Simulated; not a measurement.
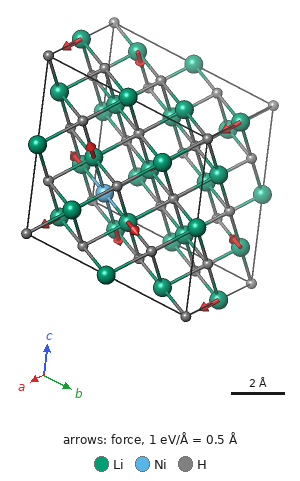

Starting geometry of a defect cell of composition Li$_{16}$NiH$_{15}$ with the computed forces as red arrows. The picture is a ball-and-stick view of the cell of the calculation (origin shifted), seen slightly off an axis.

Case: Ni on a H site (b), charge +0, atoms relaxed at the host's cell.

Computed with DFT PBE, scalar-relativistic, plane waves, PAW.

Input file:
```yaml
crystal:
  lattice:
    - [-4.0071000518, 4.0071000518, -4.0071000518]
    - [4.0071000518, -4.0071000518, -4.0071000518]
    - [-4.0071000518, -4.0071000518, 4.0071000518]
  atoms:
    - { symbol: Li, position: [0.0, 0.25, 0.75] }
    - { symbol: Li, position: [0.75, 0.25, 1.0] }
    - { symbol: Li, position: [0.5, 0.25, 0.25] }
    - { symbol: Li, position: [0.25, 0.0, 0.75] }
    - { symbol: Li, position: [0.25, 0.25, 0.5] }
    - { symbol: Li, position: [1.0, 1.0, 1.0] }
    - { symbol: Li, position: [0.75, 0.0, 0.25] }
    - { symbol: Li, position: [0.5, 0.75, 0.75] }
    - { symbol: Li, position: [0.5, 0.0, 0.5] }
    - { symbol: Li, position: [0.25, 0.75, 1.0] }
    - { symbol: Li, position: [0.0, 0.75, 0.25] }
    - { symbol: Li, position: [0.75, 0.5, 0.75] }
    - { symbol: Li, position: [0.75, 0.75, 0.5] }
    - { symbol: Li, position: [0.5, 0.5, 1.0] }
    - { symbol: Li, position: [0.25, 0.5, 0.25] }
    - { symbol: Li, position: [0.0, 0.5, 0.5] }
    - { symbol: Ni, position: [0.75, 0.25, 0.5], spin: 2.0 }
    - { symbol: H, position: [0.5, 0.25, 0.75] }
    - { symbol: H, position: [0.25, 0.25, 0.0] }
    - { symbol: H, position: [0.0, 0.0, 0.5] }
    - { symbol: H, position: [0.0, 0.25, 0.25] }
    - { symbol: H, position: [0.75, 0.0, 0.75] }
    - { symbol: H, position: [0.5, 0.0, 0.0] }
    - { symbol: H, position: [0.25, 0.75, 0.5] }
    - { symbol: H, position: [0.25, 0.0, 0.25] }
    - { symbol: H, position: [0.0, 0.75, 0.75] }
    - { symbol: H, position: [0.75, 0.75, 0.0] }
    - { symbol: H, position: [0.5, 0.5, 0.5] }
    - { symbol: H, position: [0.5, 0.75, 0.25] }
    - { symbol: H, position: [0.25, 0.5, 0.75] }
    - { symbol: H, position: [0.0, 0.5, 0.0] }
    - { symbol: H, position: [0.75, 0.5, 0.25] }
  host:
    lattice:
      - [0.0, 2.0035500259, 2.0035500259]
      - [2.0035500259, 0.0, 2.0035500259]
      - [2.0035500259, 2.0035500259, 0.0]
    atoms:
      - { symbol: Li, position: [0.0, 0.0, 0.0] }
      - { symbol: H, position: [0.5, 0.5, 0.5] }
basis:
  ecutwfc: 420
  xc_grid: 2
kpoints:
  mp_grid: { grid: [2, 2, 2], shift: [0.5, 0.5, 0.5] }
hamiltonian:
  xc: pbe
scf:
  occupations: { method: gaussian, width: 0.01 }
output:
  forces: true
  stress: false
  eigenvalues: true
  populations: true
  charged_corrections:
    defect_position: [0.75, 0.25, 0.5]
    epsilon: [[14.9362, 0.0, 0.0], [0.0, 14.9362, 0.0], [0.0, 0.0, 14.9362]]
magnetization:
  spin_polarized: true
relax:
  adjacent_minimum: "off"
  f_tol: 0.025
  max_steps: 45
```

Command:
```bash
dft run input.yaml --threads 4 --pin off --max-ram 6144MiB --backend cpu --events-out ev --progress --plain --runs-dir out
```

Question: Is this structure relaxed? If not, where do the atoms go?

Answer: It isn't relaxed: the largest force vector, on Li atoms, is 1.84 eV/Å. The atoms end up moving mostly along the starting forces (cosine between the two patterns 0.95). The largest moves, 0.23 Å, are those of Li1, Li3, Li7, Li9, Li12 and Li16. Li12 goes along [0 1 1]. Largest moves by element: Li 0.23 Å, H 0.06 Å. Ni stays in place. The cell doesn't change. Some distances before and after: Li12–H27 2.004 → 1.774 Å, Li12–Ni17 2.004 → 2.233 Å, Li12–H18 2.004 → 2.053 Å, Li11–H20 2.004 → 1.963 Å. Bond angles that change, for instance: Li5–H30–Li10 180.0° → 176.7°, Li8–H30–Li14 90.0° → 92.4°, H18–Li4–H26 180.0° → 177.6°. Over 3 accepted moves (4 points after the start) the energy falls by 1.257 eV per cell of the calculation. Largest force component: 1.8 eV/Å at the start, 0.017 eV/Å at the end. 1 step only repeated the SCF at the same geometry. The run took 13 s on 4 threads of Arm Neoverse V2, with other jobs on the host, peak memory 0.72 GiB.

Limits of the set-up: the k-point mesh may be coarse for a cell with partly filled bands; the periodic images lie only 6.9 Å apart, so the values are limited by the cell's size.
